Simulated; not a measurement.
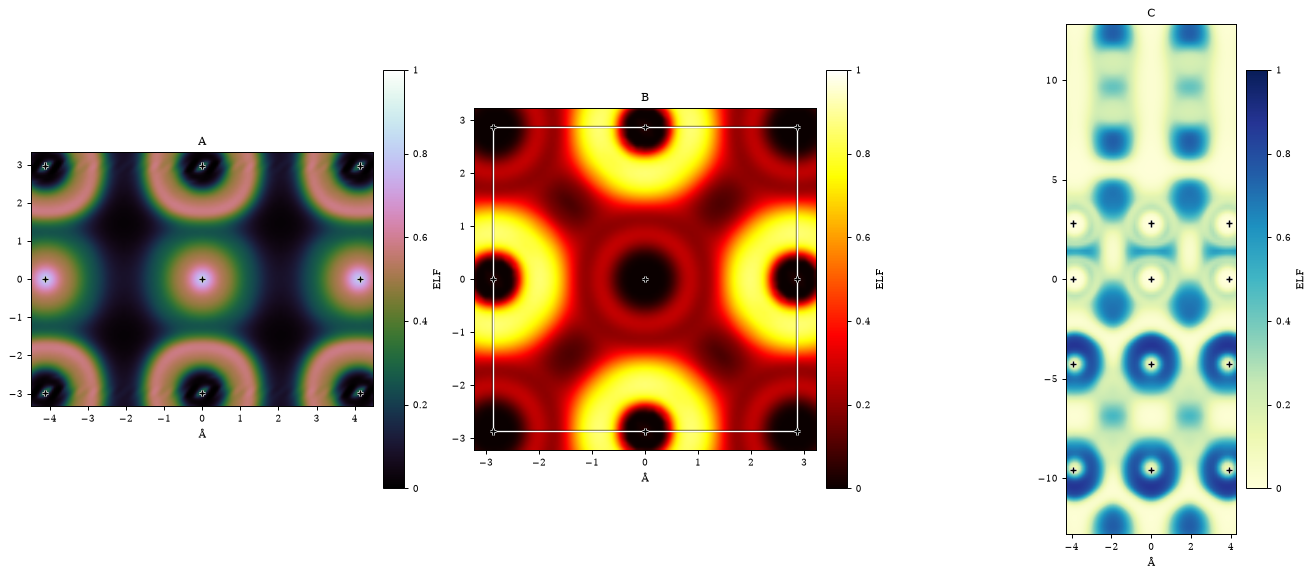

The ELF of 3 systems, each on a plane through atoms (crosses mark nuclei in the plane).

Theory: DFT, PBEsol, PAW with the program's default frozen-core files, scalar-relativistic.

System 1: InSe, the (100) plane of the conventional cell. Space group R3m; changed on purpose from its base cell (equal xx and yy strain of -2 %, PAW files); not relaxed (largest force 0.5 eV/Å); computed pressure about 3 GPa in this cell.

```
In Se
1.0
     3.92000    0.00000    0.00000
    -1.96000    3.39482    0.00000
     0.00000    0.00000   24.95001
In Se
6 6
Cartesian
  0.0000 0.0000 0.0000
  1.9600 1.1316 8.3166
  0.0000 2.2632 16.6334
  0.0000 0.0000 2.7994
  1.9600 1.1316 11.1160
  0.0000 2.2632 19.4328
  0.0000 2.2632 7.0401
  0.0000 0.0000 15.3567
  1.9600 1.1316 23.6733
  1.9600 1.1316 4.0751
  0.0000 2.2632 12.3919
  0.0000 0.0000 20.7085
```

System 2: InP, the (010) plane of the conventional cell. Space group Fm-3m; computed pressure about −9 GPa in this cell.

System 3: HgTe, the (100) plane of the conventional cell. Space group I4/mmm; changed on purpose from its base cell (zz strain of +2 %, PAW files); computed pressure about 4 GPa in this cell.

### Which map belongs to which system?

Panel A is system 3, HgTe: the plane holds Hg and Te. Hg–Te (2.98 Å): the ELF is about 0.35 at the midpoint and 0.25 at its lowest between the atoms: no localised pair shows between them. Panel B is system 2, InP: the plane holds In and P. In–P (2.87 Å): the ELF peaks at about 0.85 in the valence shell of P, 0.9 Å from its nucleus, and drops to about 0.20 between the two atoms. Panel C is system 1, InSe: the plane holds In and Se. In–In (2.80 Å): the ELF reaches about 0.55 near the midpoint.

Time and hardware: 3 timed runs behind this (inputs of 2 to 4 atoms) took 4.7 to 25 s of wall time each, on one thread of Arm Neoverse V1. Launch command of the longest: `dft run input.yaml --threads 1 --pin off --max-ram 6144MiB --backend cpu --events-out ev --progress --plain --runs-dir out`. The hosts were shared, and the program was a development build.
